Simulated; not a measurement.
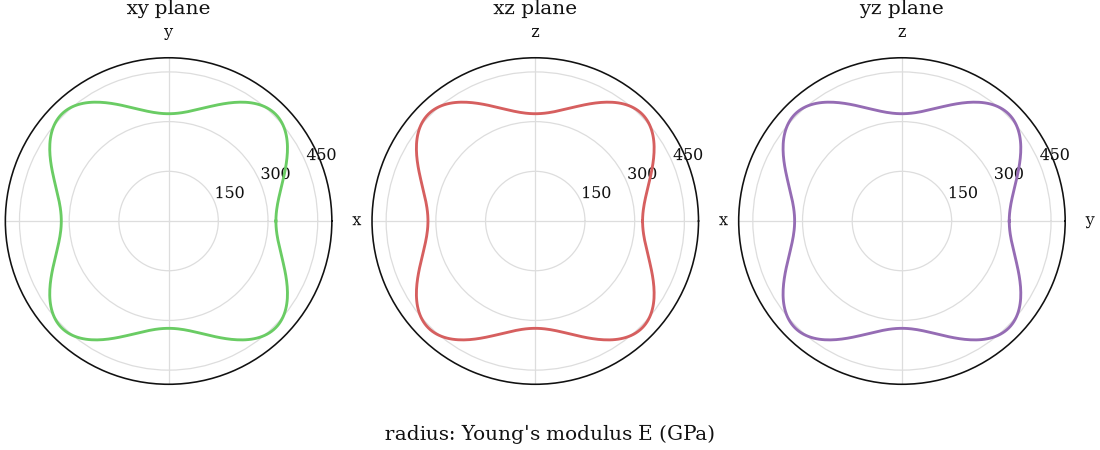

The figure shows the Young's modulus as a function of direction in the xy, xz and yz planes.

Calculation: all-electron LAPW DFT, no spin polarisation; elastic constants in Voigt order on the axes of the given cell. Level: LDA.

**For which of these solids was it computed?**
A. AlAs, F-43m (No. 216), 22.7 Å³/atom
B. LiCl, Fm-3m (No. 225), 16.9 Å³/atom
C. SiC, F-43m (No. 216), 10.3 Å³/atom

C, SiC: E along x, y, z: 324, 324, 324 GPa. The others give: LiCl, E along x, y, z: 35.4, 35.4, 35.4 GPa; AlAs, E along x, y, z: 75, 75, 75 GPa.

For LiCl, limits of the calculation: cell stressed by over 3 GPa.

For SiC, limits of the calculation: cell stressed by over 3 GPa.

Cost: 3 timed runs behind this (LDA elastic-constant; inputs of 2 atoms) took 19 to 77 s of wall time each, on one thread of various Arm Neoverse and Intel Xeon processors. The hosts were shared, so the times are rough. The program was a development build.
